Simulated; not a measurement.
Start from this file.

```cif
data_structure
_symmetry_space_group_name_H-M 'P 1'
_symmetry_Int_Tables_number 1
_cell_length_a 3.3947
_cell_length_b 3.3947
_cell_length_c 25.2406
_cell_angle_alpha 90.000
_cell_angle_beta 90.000
_cell_angle_gamma 120.000
_cell_volume 251.90
loop_
_atom_site_label
_atom_site_type_symbol
_atom_site_fract_x
_atom_site_fract_y
_atom_site_fract_z
_atom_site_occupancy
Hf1 Hf 0.33333 0.66667 0.88854 1
Hf2 Hf 0.00000 0.00000 0.77813 1
Hf3 Hf 0.00000 0.00000 0.00000 1
N1 N 0.66667 0.33333 0.95522 1
N2 N 0.00000 0.00000 0.86776 1
N3 N 0.33333 0.66667 0.79890 1
N4 N 0.66667 0.33333 0.71145 1
Hf4 Hf 0.00000 0.00000 0.22187 1
Hf5 Hf 0.66667 0.33333 0.11146 1
Hf6 Hf 0.66667 0.33333 0.33333 1
N5 N 0.33333 0.66667 0.28855 1
N6 N 0.66667 0.33333 0.20110 1
N7 N 0.00000 0.00000 0.13224 1
N8 N 0.33333 0.66667 0.04478 1
Hf7 Hf 0.66667 0.33333 0.55520 1
Hf8 Hf 0.33333 0.66667 0.44480 1
Hf9 Hf 0.33333 0.66667 0.66667 1
N9 N 0.00000 0.00000 0.62188 1
N10 N 0.33333 0.66667 0.53443 1
N11 N 0.66667 0.33333 0.46557 1
N12 N 0.00000 0.00000 0.37812 1
```

Question: Interpret the file: composition, symmetry and coordination.

Answer: Formula: Hf₃N₄. It belongs to space group R-3m (No. 166) and has a rhombohedral (trigonal R) lattice. One cell contains 9 Hf, 12 N, 21 atoms in all. Hf takes two kinds of site: 6c with seven N at 2.03 to 2.58 Å; 3a with six N in a distorted octahedral arrangement at 2.26 Å. N takes two kinds of site: 6c with six Hf in a distorted octahedral arrangement at 2.26 to 2.58 Å; 6c with four Hf in a distorted tetrahedral arrangement at 2.03 to 2.26 Å. Some metal-metal contacts may not be counted. The bonds build a three-dimensional framework.

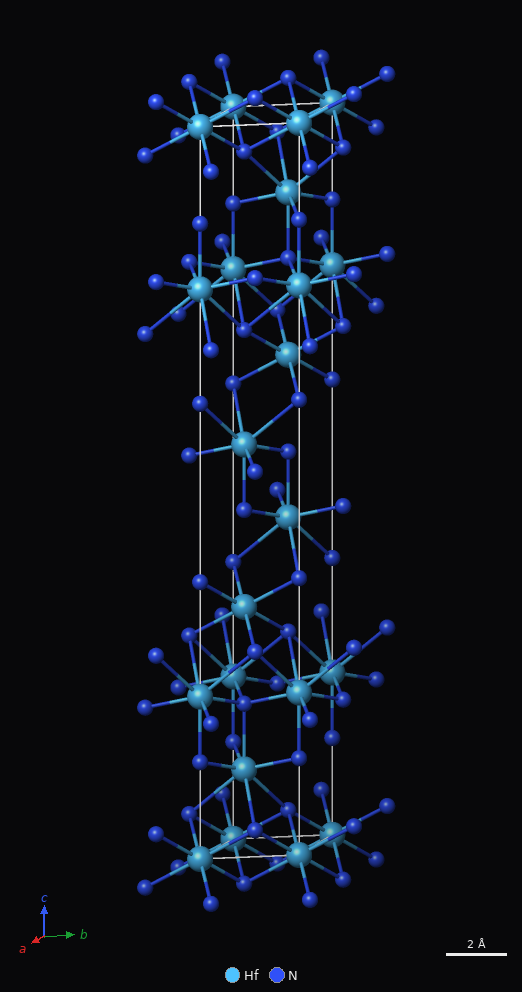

Drawn in the ball-and-stick manner and seen slightly off an axis. Thin lines show the conventional unit cell, with boundary atoms drawn in all their periodic places. A few atoms beyond the faces are included.

Starting structure: a structure listed in the Materials Project. Earlier steps of the study may have refined or changed the cell and positions. A calculation with the program used it as input.

Timing: a run of the r2SCAN single point behind this (7 atoms in its input) took 1.8 min of wall time on 2 threads of Intel Xeon at 2.5 GHz (Skylake/Cascade Lake), with a peak memory of 1.1 GiB. The command was `dft run input.yaml --threads 2 --pin off --max-ram 5120MiB --backend cpu --events-out ev --progress --plain --runs-dir out`. The host was shared with other jobs. The program was a development build.
